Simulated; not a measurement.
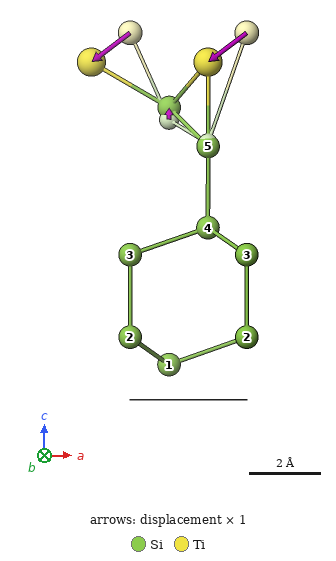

A constrained relaxation of a slab of composition TiSi$_{6}$ (cut from the Fd-3m phase). The starting structure is drawn faded, the final one solid; purple arrows show the displacements, at their true length.

A ball-and-stick model of the 1 × 2 repeat of the cell, outlined in the plane, without the vacuum, seen along the b axis.

Case: Ti put at a bridge Si-Si site. The slab is the (1 1 1) face of Si with Ti on it. 3 atoms are held fixed.

Computed with DFT PBEsol, scalar-relativistic, plane waves, PAW.

Input
```yaml
crystal:
  lattice:
    - [3.8417168278, 0.0, 0.0]
    - [-1.9208584139, 3.327024367, 0.0]
    - [0.0, 0.0, 26.0576844733]
  atoms:
    - { symbol: Si, position: [0.3333333333, 0.6666666667, 0.3261993601] }
    - { symbol: Si, position: [0.0, 0.0, 0.3562936366] }
    - { symbol: Si, position: [0.0, 0.0, 0.4465764664] }
    - { symbol: Si, position: [0.6666666667, 0.3333333333, 0.4759187077] }
    - { symbol: Si, position: [0.6666666667, 0.3333333333, 0.5684832977] }
    - { symbol: Si, position: [0.3333333333, 0.6666666667, 0.5943515468] }
    - { symbol: Ti, position: [0.0, 0.5, 0.6895250071], spin: 2.0 }
basis:
  ecutwfc: 420
kpoints:
  mp_grid: { grid: [9, 9, 1] }
hamiltonian:
  xc: pbesol
scf:
  occupations: { method: gaussian, width: 0.05 }
output:
  forces: true
  eigenvalues: true
  populations: true
  write_density: true
  write_potential: true
  elf: true
  volumetric_format: npy
magnetization:
  spin_polarized: true
relax:
  adjacent_minimum: "off"
  f_tol: 0.03
  max_steps: 70
  constraints: [{ sites: [0, 1, 2] }]
efield:
  axis: 3
  dipole_correction: true
  ramp_width: 0.04
```

Launched with:
```bash
dft run input.yaml --threads 1 --pin off --max-ram 2560MiB --backend cpu --events-out ev --progress --plain --runs-dir out
```

Describe the change and its energy.

Answer. The largest move is that of Ti7, 1.39 Å at 53° to the normal (−c side). Largest moves by element: Ti 1.39 Å, Si 0.35 Å. The cell doesn't change. Among the contacts that change: Si6–Ti7 3.842 → 2.568 Å, Si5–Ti7 3.343 → 2.405 Å, Si5–Si6 2.318 → 2.481 Å, Si6–Ti7 (another image) 2.717 → 2.569 Å. New near contacts form: Si6–Ti7 (3.84 → 2.57 Å). Among the angles between lasting bonds that change: Si5–Si6–Ti7 82.8° → 56.9°, Si6–Si5–Ti7 83.4° → 63.4°, Si4–Si5–Ti7 160.6° → 179.8°. After 9 geometry steps the energy has fallen by 1.507 eV per cell of the calculation. The largest force component left free by the constraints goes from 1.3 to 0.013 eV/Å. The program noted that the starting moments weren't kept. The run may lie on a higher electronic state than the lowest, so the end point isn't shown to be the ground-state structure.

Limits of the set-up: the periodic images lie only 3.8 Å apart, so the values are limited by the cell's size.

Timing: the PBEsol relaxation behind this (7 atoms in its input) took 6.2 min of wall time on one thread of Intel Xeon 6975P-C (Granite Rapids), with a peak memory of 0.87 GiB. The host was shared, and the program was a development build.
